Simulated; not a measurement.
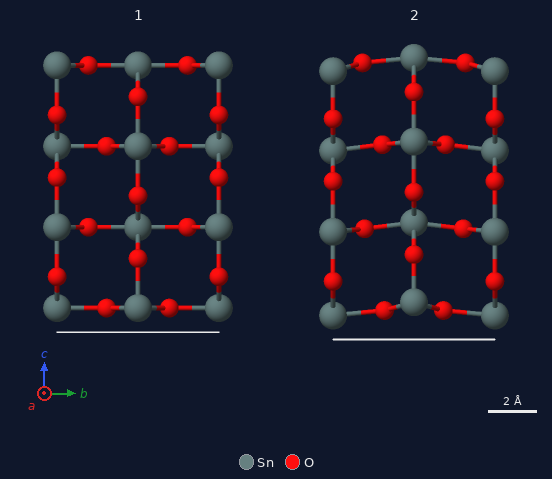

Two geometries of a slab of composition Sn4O7 (cut from the P4_2/mnm phase), drawn at one scale. One is the start of a relaxation, the other its converged end. A ball-and-stick model of the 2 × 1 repeat of the cell, outlined in the plane, without the vacuum, seen along the a axis.

Theory: DFT PBEsol, scalar-relativistic, plane waves, PAW. Set-up: plane-wave cutoff 420 eV; k-point mesh 8 × 4 × 1; occupations gaussian; smearing width 0.05 eV; no spin polarisation; dipole correction; atoms relaxed in a fixed cell; force threshold 0.02 eV/Å; at most 60 steps.

Q: Which geometry has the lower energy?

A: Structure 2 is the relaxed one. Case: (1 1 0) slab, atoms relaxed. The slab is the (1 1 0) face of SnO2. The largest moves relative to the structure's centre, 0.31 Å, are those of Sn atoms. By element the largest moves are Sn 0.31 Å, O 0.19 Å. The cell stays as it was. Near-neighbour distances that change, for instance: O–Sn 2.066 → 2.153 Å, O–Sn 2.066 → 1.987 Å, O–Sn 2.066 → 2.109 Å, O–Sn 2.070 → 2.051 Å. Among the angles between lasting bonds that change: O–Sn–O 180.0° → 160.7°, O–Sn–O 180.0° → 166.1°, O–Sn–O 180.0° → 168.8°. After 6 geometry steps the energy has fallen by 0.953 eV per cell of the calculation. Largest force component: 1.7 eV/Å at the start, 0.01 eV/Å at the end.

Run time: the PBEsol relaxation behind this (22 atoms in its input) needed 2.6 min on 2 threads of AMD EPYC 9R45 (Zen 5), with a peak memory of 1.5 GiB. The command was `dft run input.yaml --threads 2 --pin off --max-ram 5120MiB --backend cpu --events-out ev --progress --plain --runs-dir out`. The host was shared, so the time is rough. The program was a development build.
